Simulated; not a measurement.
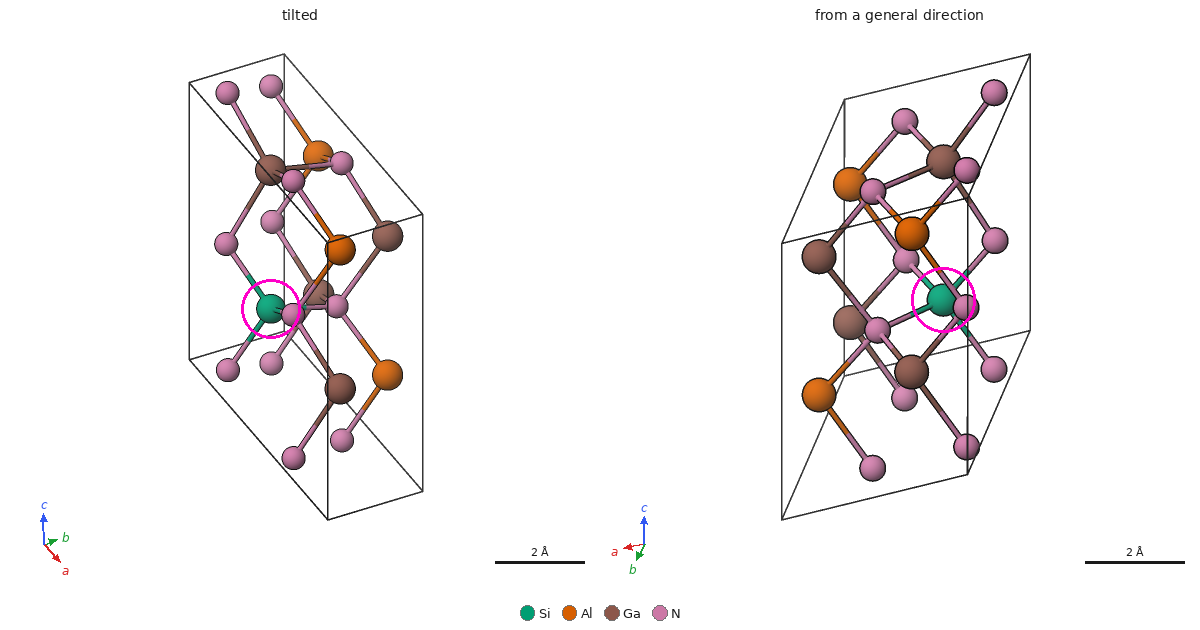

Drawn in the ball-and-stick manner and seen slightly off an axis and from a general direction. The edges of the supercell are marked. The host is AlGaN$_{2}$, in a cell of 16 sites, and the cell carries a charge of -1. A ring marks the defect's site.

Name the defect and give its surroundings.

Silicon on an aluminium site (a substitutional impurity). It is bonded to four N in a tetrahedral arrangement at about 1.8 Å.

The atoms were relaxed in the host's cell with DFT PBE, scalar-relativistic, plane waves, PAW.

The PBE relaxation behind this (16 atoms in its input) took 36 s (wall time) on 4 threads of Intel Xeon at 2.7 GHz, with a peak memory of 0.74 GiB. The machine was shared, so the time is rough. The program was a development build.
